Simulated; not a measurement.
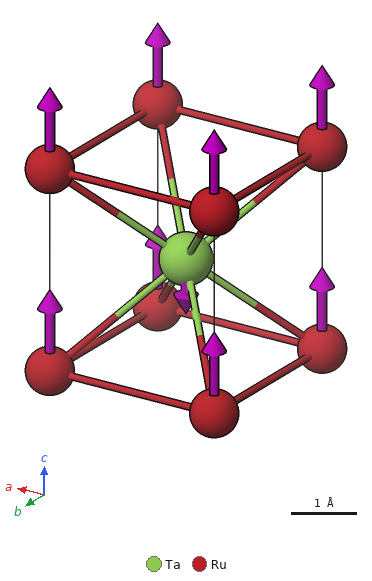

The lowest optical mode of crystalline TaRu, space group P4/mmm (No. 123), at the zone centre. The purple arrows give the relative displacements of the atoms. A ball-and-stick model of the cell of the calculation, seen from a free direction.

Theory: DFT PBE, scalar-relativistic, plane waves, PAW.

Input file:
```yaml
crystal:
  lattice:
    - [3.0609779157, 0.0, 0.0]
    - [0.0, 3.0609779157, 0.0]
    - [0.0, 0.0, 3.417191474]
  atoms:
    - { symbol: Ta, position: [0.5, 0.5, 0.5] }
    - { symbol: Ru, position: [0.0, 0.0, 0.0] }
basis:
  ecutwfc: 420
kpoints:
  mp_grid: { grid: [14, 14, 12] }
hamiltonian:
  xc: pbe
scf:
  occupations: { method: fermi_dirac, width: 0.15 }
output:
  eigenvalues: true
phonons:
  method: dfpt
  eigenvectors: true
```

Command:
```bash
dft run input.yaml --threads 1 --pin off --max-ram 3072MiB --backend cpu --events-out ev --progress --plain --runs-dir out
```

The frequencies depend somewhat on the k-mesh and the smearing.

Question: Is the structure stable against all modes at this point?

Answer: Yes: this softest mode has a real frequency, and so have all others here. That speaks for this wave vector alone: the rest of the zone wasn't checked in this run. This is the A₂u mode at 4.30 THz, the lowest optical level, infrared-active by symmetry. The Ru sublattice moves against the Ta sublattice, along c; the kinetic energy is shared as Ru 64 %, Ta 36 %. The crystal is a metal, so free carriers screen the infrared response.

Run time: a run of the PBE phonon calculation behind this needed 89 s of wall time on one thread of Arm Neoverse V2, with a peak memory of 1 GiB. The host was shared, so the time is rough. The program was a development build.
